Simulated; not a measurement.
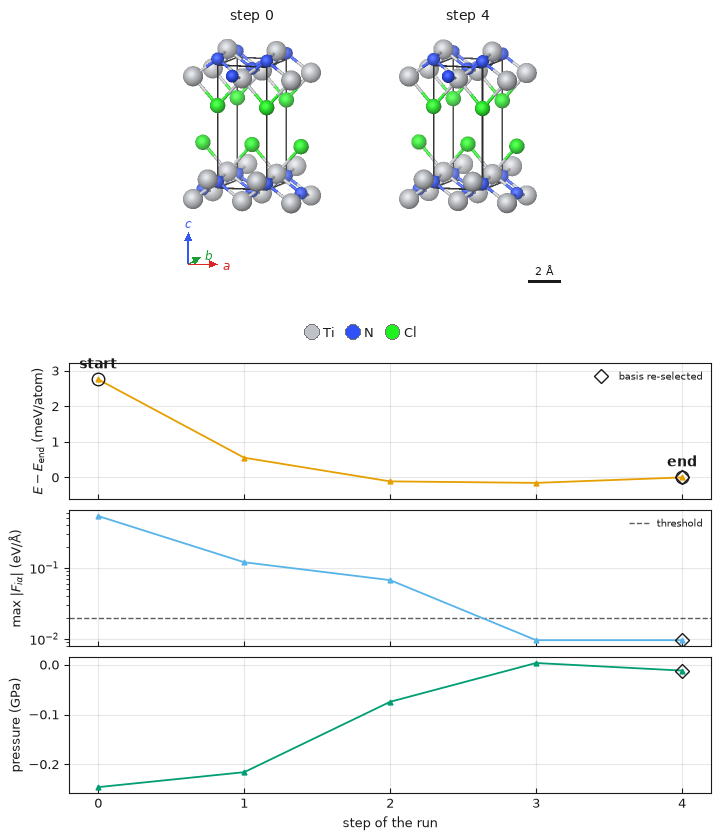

First and last geometry of a relaxation of solid TiNCl (set up in Pmmn), with the history of the run. Style: ball-and-stick. Shown: the cell of the calculation, slightly off an axis.

All numbers below come from an electronic-structure code, DFT PBE+D3(BJ), scalar-relativistic, plane waves, PAW. Settings: plane-wave cutoff 420 eV; k-point mesh 8 × 6 × 4; occupations gaussian; smearing width 0.02 eV; no spin polarisation; cell and atoms relaxed; force threshold 0.02 eV/Å; at most 70 steps.

Question: Did the run converge, and what did it change?

Answer: It converged. The largest moves relative to the cell, 0.035 Å, are those of Cl atoms. Largest moves by element: Cl 0.035 Å, Ti 0.008 Å, N 0.003 Å. The drawn cell changes as follows: a 3.258 → 3.249 Å (−0.3 %), b 3.937 → 3.929 Å (−0.2 %), c 7.803 → 7.775 Å (−0.4 %); the volume changes by −0.8 %. Among the contacts that change: Cl–Ti 2.424 → 2.447 Å, Ti–Ti 2.994 → 2.978 Å, N–Ti 2.006 → 1.994 Å. The space group stays Pmmn (No. 59). Over 3 accepted moves (4 points after the start) the energy falls by 2.8 meV per atom. The largest force component goes from 0.54 to 0.0096 eV/Å. The pressure goes from −0.25 to −0.01 GPa. The SCF was repeated once at an unchanged geometry on a basis and grid sized afresh for the cell, which shifted the energy by 0.2 meV per atom at most. Cost: 21 s on 2 threads of Intel(R) Xeon(R) Platinum 8488C (Sapphire Rapids), with other jobs on the host, peak memory 0.54 GiB.
